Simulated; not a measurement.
**LiNbO₃: one change and its effect**

System: LiNbO₃ (R-3c, 10 atoms in the cell).
Method of the first run: DFT, r2SCAN, plane waves, PAW, no spin polarisation.

The structure derives from a Materials Project entry. The geometry comes from this level: PBE. Text and figures count atoms from 1; the logs count them from 0 in places.

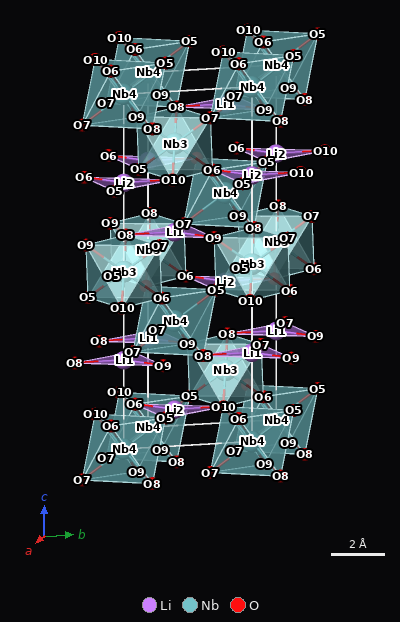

Figure 1. The structure as given in the input (polyhedral view of the cell 3 times as large as that of the calculation, set on its symmetry axes, seen slightly off an axis; polyhedra are completed across the faces of the cell; atoms are numbered from 1 in the order of the input). An atom can appear more than once, as a periodic image.

The input, the first run:
```yaml
crystal:
  lattice:
    - [2.6115006886, 1.5077506256, 4.598284546]
    - [-2.6115006886, 1.5077506256, 4.598284546]
    - [0.0, -3.0155012511, 4.598284546]
  atoms:
    - { symbol: Li, position: [0.25, 0.25, 0.25] }
    - { symbol: Li, position: [0.75, 0.75, 0.75] }
    - { symbol: Nb, position: [0.5, 0.5, 0.5] }
    - { symbol: Nb, position: [0.0, 0.0, 0.0] }
    - { symbol: O, position: [0.1303704215, 0.3696295785, 0.75] }
    - { symbol: O, position: [0.3696295785, 0.75, 0.1303704215] }
    - { symbol: O, position: [0.8696295785, 0.6303704215, 0.25] }
    - { symbol: O, position: [0.25, 0.8696295785, 0.6303704215] }
    - { symbol: O, position: [0.6303704215, 0.25, 0.8696295785] }
    - { symbol: O, position: [0.75, 0.1303704215, 0.3696295785] }
kpoints:
  mp_grid: { grid: [6, 6, 6] }
hamiltonian:
  xc: r2scan
scf:
  occupations: { method: fermi_dirac, width: 0.02 }
relax:
  f_tol: 0.005
  cell: {}
```

Command:
```bash
dft run input.yaml --threads 4 --pin off --max-ram 6451MiB --backend cpu --events-out ev --progress --plain --runs-dir out
```

Hardware: 4 threads of Arm Neoverse V2, 24 GiB of memory available, shared host.

Output, shortened to warnings, some set-up lines, iterations and results (the first run):
```
Basis set: ecut = 500 eV, 2759 PW (Γ), exchange–correlation on 180×180×180 points (64 copies of the dense FFT grid, shifted against one another)
Symmetry: 12 space group operations
k-points: 32 of 216
Initial density: superposition of atomic densities (neutral atoms: chi_scale 0, normalization atom), corrected by the library's trained network
[...]
SCF iter   1: F=—  HF=-12961.021695 eV  |F-HF|=—  |Δ(HF+E_count)|=         —  Δρ=1.76e-2  dr2=4.82e-1  dr2_τ=5.57e-1  ethr=1.77e-3  ⟨swp⟩=6.2  Hψ=5526  notcnv=0  defer=3
SCF iter   2: F=—  HF=-12961.043000 eV  |F-HF|=—  |Δ(HF+E_count)|=   2.13e-2  Δρ=8.01e-3  dr2=2.47e-2  dr2_τ=2.85e-2  ethr=7.09e-4  ⟨swp⟩=2.3  Hψ=2417  notcnv=0  defer=113
SCF iter   3: F=—  HF=-12961.040408 eV  |F-HF|=—  |Δ(HF+E_count)|=   2.59e-3  Δρ=3.12e-3  dr2=6.12e-3  dr2_τ=6.05e-4  ethr=3.63e-5  ⟨swp⟩=2.0  Hψ=2270  notcnv=0  defer=81
SCF iter   4: F=—  HF=-12961.039840 eV  |F-HF|=—  |Δ(HF+E_count)|=   5.67e-4  Δρ=1.24e-3  dr2=8.14e-4  dr2_τ=9.19e-5  ethr=9.00e-6  ⟨swp⟩=2.0  Hψ=2080  notcnv=0  defer=81
SCF iter   5: F=—  HF=-12961.039858 eV  |F-HF|=—  |Δ(HF+E_count)|=   1.77e-5  Δρ=2.35e-4  dr2=3.83e-5  dr2_τ=2.91e-6  ethr=1.20e-6  ⟨swp⟩=3.0  Hψ=2512  notcnv=0  defer=81
[... 37 lines ...]
SCF iter   3: F=—  HF=-12961.069110 eV  |F-HF|=—  |Δ(HF+E_count)|=   3.05e-7  Δρ=7.83e-6  dr2=4.94e-8  dr2_τ=1.13e-8  ethr=2.51e-10  ⟨swp⟩=2.0  Hψ=2166  notcnv=0
SCF iter   4: F=—  HF=-12961.069110 eV  |F-HF|=—  |Δ(HF+E_count)|=   8.59e-9  Δρ=9.42e-7  dr2=4.93e-10  dr2_τ=1.10e-10  ethr=7.27e-11  ⟨swp⟩=2.5  Hψ=2102  notcnv=0
SCF iter   5: F=-12961.069110 eV  HF=-12961.069110 eV  |F-HF|=0.00e0  |Δ(HF+E_count)|=  4.20e-10  Δρ=1.80e-7  dr2=2.19e-11  dr2_τ=4.59e-12  ethr=1.00e-12  ⟨swp⟩=4.0  Hψ=4801  …
SCF 6 converged in 5 iterations: F = -12961.069110 eV  dr2 = 2.19e-11
relax step   6: F+E_penalty+E_count = -12961.06911011 eV  Δ(F+E_penalty+E_count) = +1.376e-3 eV  max|allowed force component| = 2.340e-4 eV/Å  Δτ_max = 0.0000 Å  P = +0.012 …
basis re-selected at this cell: Δ(F+E_penalty+E_count) = +1.376e-3 eV, ΔP = +0.011 GPa vs the last step (what re-selecting the basis moved, of the pressure what is left beyond the Pulay correction that the steps carried, after the strain that the cell walked since its last selection, with what the …
SCF converged after 5 iterations
Free energy (F): -12961.069110 eV
Harris-Foulkes:  -12961.069110 eV  (|F-HF|=0.00e0)
Internal energy: -12961.069110 eV  (E = F + TS)
E sigma→0 (E₀):  -12961.069110 eV
Fermi energy:    8.558503 eV
--- Per-component energies (eV) ---
  E_band       = -583.110665
  E_kinetic    = 1890.526606
  E_local      = -4271.458959  (includes V_loc(G=0)·N_el)
  E_nonlocal   = 443.000504
  E_hartree    = 1444.167924
  E_xc         = -804.071280
  E_vxc        = -1141.888933  (∫ρ·V_xc dr)
  E_paw        = -7179.763256  (= ΣΔE_a)
  E_vpaw       = -464.139485  (= ΣTr[D̂ρ^β])
  E_aug_tail   = 0.006149  (compensation charges beyond the density's cutoff)
  E_vtau       = 72.507397  (kinetic-family band-sum trace: ∫τ·v_τ [+ j·A + Jᵃ·Aᵃ] dr)
  E_ewald      = -4482.900291
  E_core_change = -0.576507  (= ΣΔE_core)
  E_smearing   = -0.000000  (= −TS)
  E_closure    = -0.000000  (closes the sum)
  Σ components = -12961.069110   (vs F -12961.069110, Δ=0.00e0)
--- Forces (eV/Å), atoms counted from 1 ---
  atom   1  Li    -0.00000000    -0.00000000     0.00000000
  atom   2  Li     0.00000000     0.00000000    -0.00000000
  atom   3  Nb    -0.00000000     0.00000000     0.00000000
  atom   4  Nb     0.00000000     0.00000000    -0.00000000
  atom   5  O      0.00023395    -0.00000000    -0.00000000
  atom   6  O     -0.00011698    -0.00020261     0.00000000
  atom   7  O     -0.00023395     0.00000000     0.00000000
  atom   8  O      0.00011698    -0.00020261     0.00000000
  atom   9  O      0.00011698     0.00020261    -0.00000000
  atom  10  O     -0.00011698     0.00020261    -0.00000000
  max |Σ_I F_I| component: 4.63e-18 eV/Å
--- Stress (GPa, compression-positive) ---
        0.014371      -0.000000      -0.000000
       -0.000000       0.014371      -0.000000
[...]
```

The input of the second run differs as follows (lines with − go, lines with + come):
```diff
-  xc: r2scan
+  xc: pbesol
```

Predict how the results change.

The total energies belong to different methods, so their difference says nothing on which is more stable or more accurate. The volume per atom goes from 10.62 to 10.58 Å³. The functional changes from r2SCAN to PBEsol. The SCF takes 51 iterations over all geometry steps against 35. The default cutoff goes from 500 to 420 eV with the change. On the same kind of shared host the second run took about 0.7 times as long.

Output, shortened to warnings, some set-up lines, iterations and results (the second run):
```
Basis set: ecut = 420 eV, 2133 PW (Γ), exchange–correlation on 80×80×80 points (8 copies of the dense FFT grid, shifted against one another)
Symmetry: 12 space group operations
k-points: 32 of 216
Initial density: superposition of atomic densities (neutral atoms: chi_scale 0, normalization atom), corrected by the library's trained network
[...]
SCF iter   1: F=—  HF=-12772.626533 eV  |F-HF|=—  |Δ(HF+E_count)|=         —  Δρ=1.70e-2  dr2=2.68e-1  ethr=1.77e-3  ⟨swp⟩=6.3  Hψ=5795  notcnv=0  defer=2
SCF iter   2: F=—  HF=-12772.573026 eV  |F-HF|=—  |Δ(HF+E_count)|=   5.35e-2  Δρ=5.40e-3  dr2=3.13e-2  ethr=3.94e-4  ⟨swp⟩=2.0  Hψ=2403  notcnv=0  defer=113
SCF iter   3: F=—  HF=-12772.567148 eV  |F-HF|=—  |Δ(HF+E_count)|=   5.88e-3  Δρ=1.59e-3  dr2=2.59e-3  ethr=4.61e-5  ⟨swp⟩=2.0  Hψ=2084  notcnv=0  defer=113
SCF iter   4: F=—  HF=-12772.566871 eV  |F-HF|=—  |Δ(HF+E_count)|=   2.77e-4  Δρ=3.33e-4  dr2=1.13e-4  ethr=3.81e-6  ⟨swp⟩=2.0  Hψ=2525  notcnv=0  defer=113
SCF iter   5: F=—  HF=-12772.566907 eV  |F-HF|=—  |Δ(HF+E_count)|=   3.59e-5  Δρ=8.35e-5  dr2=1.25e-5  ethr=1.65e-7  ⟨swp⟩=3.0  Hψ=2576  notcnv=0  defer=113
[... 57 lines ...]
SCF iter   6: F=-12772.611867 eV  HF=-12772.611867 eV  |F-HF|=3.64e-12  |Δ(HF+E_count)|=  1.82e-12  Δρ=2.57e-9  dr2=5.94e-15  ethr=1.00e-12  ⟨swp⟩=1.0  Hψ=1408  notcnv=0
SCF iter   7: F=-12772.611867 eV  HF=-12772.611867 eV  |F-HF|=0.00e0  |Δ(HF+E_count)|=  1.82e-12  Δρ=4.31e-10  dr2=1.93e-16  ethr=1.00e-12  ⟨swp⟩=1.0  Hψ=1408  notcnv=0
SCF iter   8: F=-12772.611867 eV  HF=-12772.611867 eV  |F-HF|=3.64e-12  |Δ(HF+E_count)|=  3.64e-12  Δρ=1.16e-10  dr2=1.41e-17  ethr=1.00e-12  ⟨swp⟩=1.3  Hψ=2958  notcnv=0
SCF 8 converged in 8 iterations: F = -12772.611867 eV  dr2 = 1.41e-17
relax step   8: F+E_penalty+E_count = -12772.61186726 eV  Δ(F+E_penalty+E_count) = +4.550e-4 eV  max|allowed force component| = 1.685e-4 eV/Å  Δτ_max = 0.0000 Å  P = -0.005 …
basis re-selected at this cell: Δ(F+E_penalty+E_count) = +4.550e-4 eV, ΔP = -0.004 GPa vs the last step (what re-selecting the basis moved, of the pressure what is left beyond the Pulay correction that the steps carried, after the strain that the cell walked since its last selection, with what the …
SCF converged after 8 iterations
Free energy (F): -12772.611867 eV
Harris-Foulkes:  -12772.611867 eV  (|F-HF|=3.64e-12)
Internal energy: -12772.611867 eV  (E = F + TS)
E sigma→0 (E₀):  -12772.611867 eV
Fermi energy:    8.651208 eV
--- Per-component energies (eV) ---
  E_band       = -520.827094
  E_kinetic    = 1882.668699
  E_local      = -4269.881634  (includes V_loc(G=0)·N_el)
  E_nonlocal   = 454.123033
  E_hartree    = 1439.052596
  E_xc         = -808.729122
  E_vxc        = -1015.187092  (∫ρ·V_xc dr)
  E_paw        = -6985.101380  (= ΣΔE_a)
  E_vpaw       = -450.669780  (= ΣTr[D̂ρ^β])
  E_aug_tail   = 0.014488  (compensation charges beyond the density's cutoff)
  E_ewald      = -4485.347693
  E_core_change = 0.589145  (= ΣΔE_core)
  E_smearing   = -0.000000  (= −TS)
  E_closure    = 0.000000  (closes the sum)
  Σ components = -12772.611867   (vs F -12772.611867, Δ=0.00e0)
--- Forces (eV/Å), atoms counted from 1 ---
  atom   1  Li     0.00000000    -0.00000000     0.00000000
  atom   2  Li    -0.00000000     0.00000000    -0.00000000
  atom   3  Nb     0.00000000     0.00000000    -0.00000000
  atom   4  Nb    -0.00000000    -0.00000000    -0.00000000
  atom   5  O     -0.00016854    -0.00000000    -0.00000000
  atom   6  O      0.00008427     0.00014596    -0.00000000
  atom   7  O      0.00016854     0.00000000     0.00000000
  atom   8  O     -0.00008427     0.00014596    -0.00000000
  atom   9  O     -0.00008427    -0.00014596     0.00000000
  atom  10  O      0.00008427    -0.00014596     0.00000000
  max |Σ_I F_I| component: 6.95e-18 eV/Å
--- Stress (GPa, compression-positive) ---
       -0.005010      -0.000000      -0.000000
       -0.000000      -0.005010      -0.000000
       -0.000000      -0.000000      -0.006132
  P = ⅓ Tr σ = -0.0054 GPa (-0.054 kbar)
--- Relaxed structure (6 steps of the walk, 6 accepted, 2 SCFs on fresh bases) ---
  F+E_penalty+E_count = -12772.61186726 eV   max|allowed force component| = 1.685e-4 eV/Å   (the final SCF, on the basis selected at the relaxed cell)
[...]
```

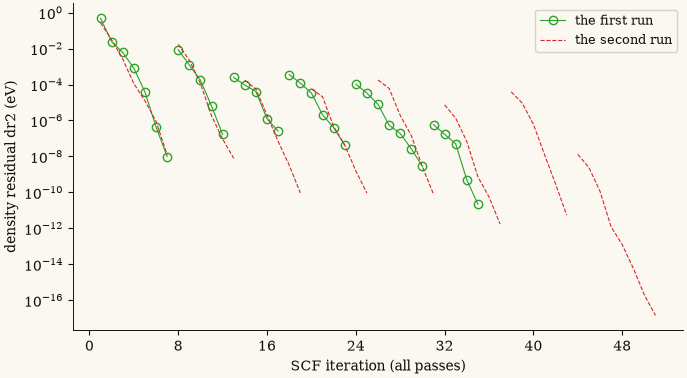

Figure 2. Convergence of the two runs: density residual dr2 against the SCF iteration. A break in a curve parts two SCF passes. The first run takes 35 iterations in all, and the second run takes 51.

The two runs side by side:

```csv
quantity,the first run,the second run
outcome,converged,converged
free energy per atom (eV),−1296.1069,−1277.2612
pressure (GPa),0.01,−0.01
volume per atom (Å³),10.62,10.58
largest force (eV/Å),0.000,0.000
SCF iterations,35,51
irreducible k-points,32,32
wall time (shared host),21 s,15 s
```
